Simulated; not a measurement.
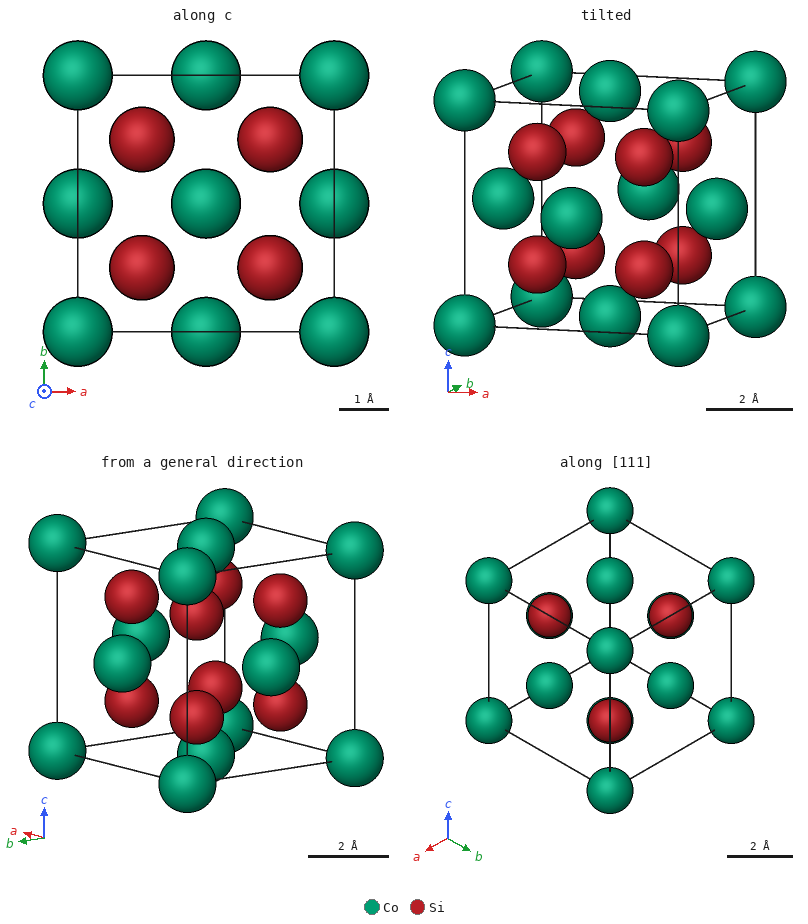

Drawn in the spheres-only manner and seen along the c axis, slightly off an axis, from a general direction and along [111]. One conventional unit cell is framed, with atoms on its boundary repeated.

> Find the formula by counting the atoms in the cell.

CoSi2. The cell holds 4 Co, 8 Si, counting shared atoms by their share.

> What kind of lattice is this?

Face-centred cubic.

> What is the Hermann-Mauguin symbol of the space group?

Fm-3m (No. 225), with Co on 4a and Si on 8c.

> Identify the structure type.

Fluorite (CaF₂ type).

Origin of the cell: a structure as deposited in the Crystallography Open Database. Earlier steps of the study may have refined or changed the cell and positions. It was run through an electronic-structure code as a DFT input.

Timing: a run of the PBEsol single point behind this (3 atoms in its input) took 83 s on one thread of AMD EPYC 7R43 (Zen 3), with a peak memory of 0.43 GiB. The host was shared, and the program was a development build.
